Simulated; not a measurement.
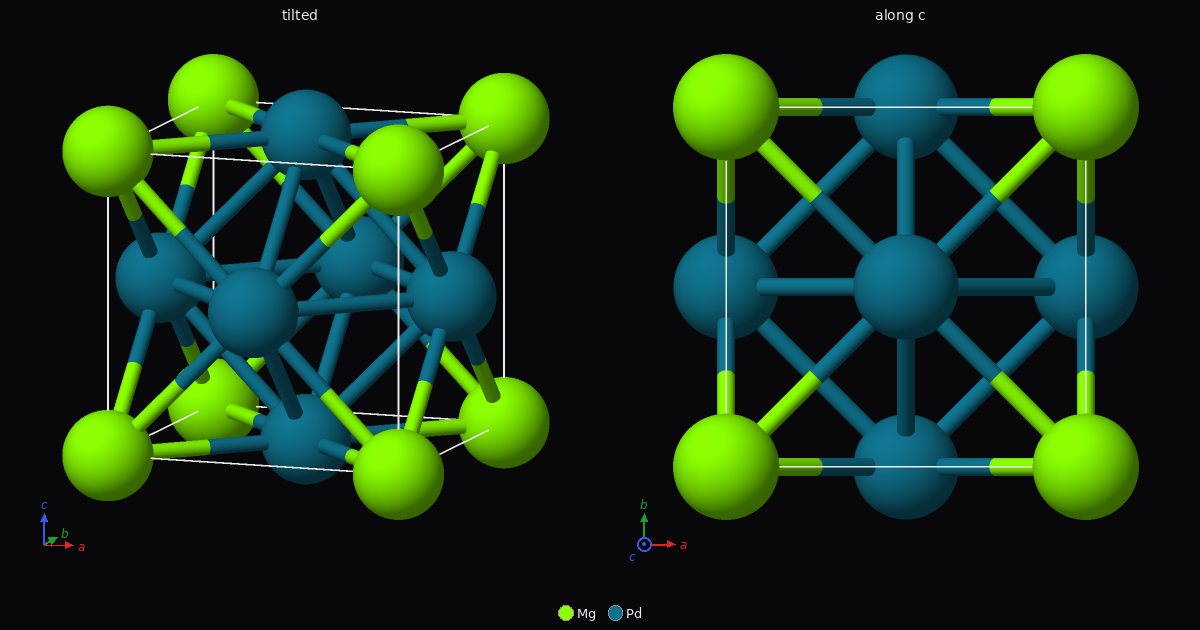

The figure gives a ball-and-stick picture of the atoms, viewed slightly off an axis and along the c axis. The wireframe shows the conventional unit cell.

MgPd3, Cu₃Au (L1₂) type, space group Pm-3m (No. 221), a = 3.970 Å, b = 3.970 Å, c = 3.970 Å, α = 90.00°, β = 90.00°, γ = 90.00°. It goes back to a structure listed in the Materials Project. Earlier steps of the study may have refined or changed the cell and positions. A calculation with the program used it as input.

This one geometry was computed with an electronic-structure code (DFT, plane waves, PAW) at four levels of theory: r2SCAN, PBEsol, PBE with spin-orbit coupling and PBE.

### Which level gives the highest pressure at this volume, and what does that say about its equilibrium volume?

Highest: PBE with spin-orbit coupling (0.0 GPa) and PBE (0.0 GPa), which points to the largest equilibrium volume. Lowest, with the smallest volume: PBEsol (-6.5 GPa). Levels within 0.5 GPa of each other can't be told apart.

### How does the band gap change with the level of theory?

All levels give a metal.

### Collect the results in a table.

| level | cutoff (eV) | k-mesh of the run's cell | gap (eV) | pressure (GPa) |
| --- | --- | --- | --- | --- |
| r2SCAN | 500 | 10×10×10 | metal | -3.9 |
| PBEsol | 420 | 10×10×10 | metal | -6.5 |
| PBE with spin-orbit coupling | 420 | 10×10×10 | metal | 0.0 |
| PBE | 420 | 10×10×10 | metal | 0.0 |

Gaps are taken on the k-mesh, the band path or extra points of each run.

Wall times with 4 atoms in the input: PBE single point, 18 s; PBEsol single point, 19 s; r2SCAN single point, 25 s; PBE single point with spin-orbit coupling, 38 s. They ran on one thread (processor not recorded). Launch command: `dft run input.yaml --threads 1 --pin off --max-ram 2560MiB --backend cpu --events-out ev --progress --plain --runs-dir out`. This isn't a like-for-like benchmark. The program was a development build.
